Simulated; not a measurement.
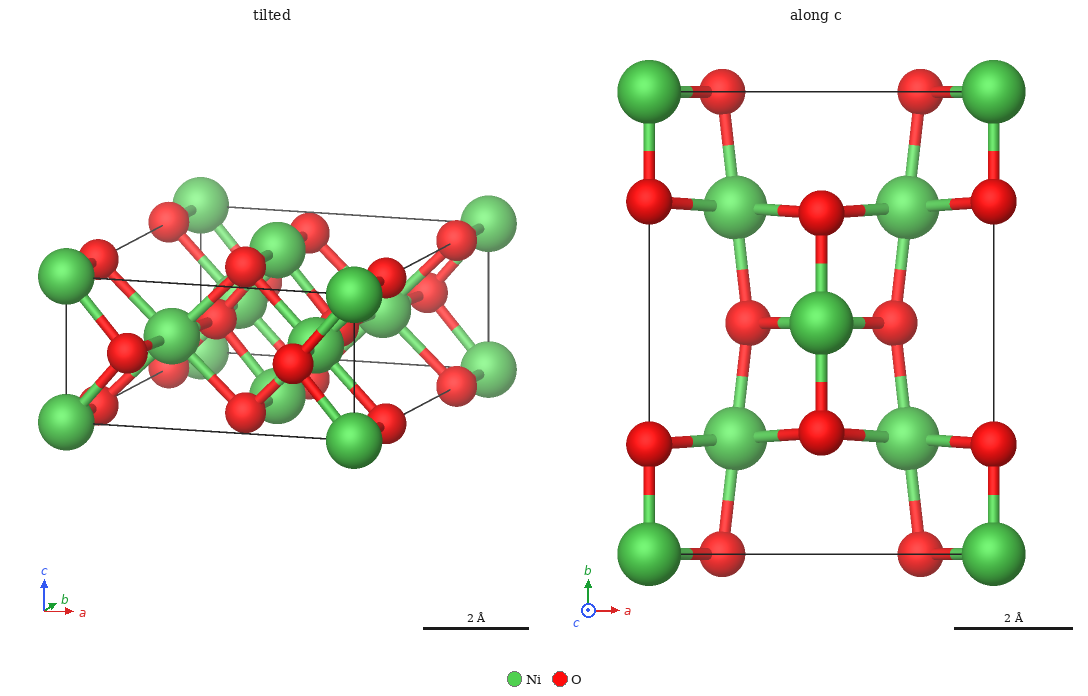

This ball-and-stick model is shown slightly off an axis and along the c axis. The conventional unit cell is drawn as a box. Cell: a = 5.85 Å, b = 7.85 Å, c = 2.85 Å, α = 90.00°, β = 90.00°, γ = 90.00°.

The structure was taken from a structure listed in the Materials Project. Earlier steps of the study may have refined or changed the cell and positions. It went into a calculation with the program.

Q: What is this?

A: Its composition is Ni₃O₄. Space group: Cmmm (No. 65). Lattice: base-centred orthorhombic. With Z = 2, the cell contains 6 Ni, 8 O. The coordination shell of Ni holds six O in a distorted octahedral arrangement at about 1.9 to 2.0 Å. O takes two kinds of site: 4h with four Ni at about 1.9 to 2.0 Å; 4i with five Ni in a distorted square pyramidal arrangement at about 1.9 to 2.0 Å. The bonds build a three-dimensional framework.

Computed with DFT PBEsol, scalar-relativistic, plane waves, PAW. Settings: a 420 eV plane-wave basis, k-points about 0.18 Å⁻¹ apart, Gaussian smearing of 0.1 eV, no spin polarisation (a spin-restricted run, not always the ground state).

Q: Is the electronic structure metallic or gapped?

A: No gap: in this calculation bands cross the Fermi level.

Q: What does a Bader analysis give?

A: Ni +1.13 to +1.33 e; O -0.93 to -0.87 e.

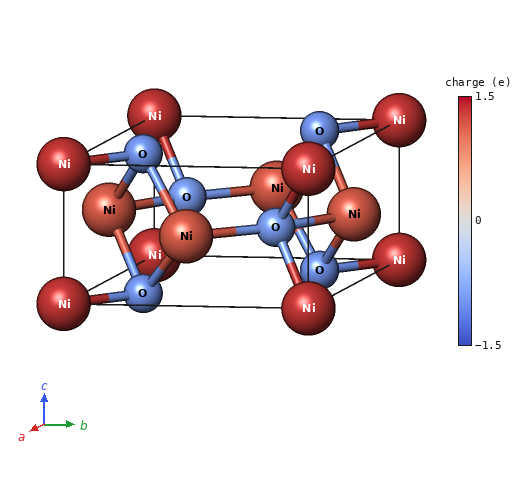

The atoms coloured by those charges. The run's cell of 7 atoms is drawn, so axes and origin can differ from the first picture.

Q: Do the forces and the stress vanish for this geometry?

A: Yes. All forces vanish to within 0.01 eV/Å. The pressure is 0.0 GPa, close to zero.
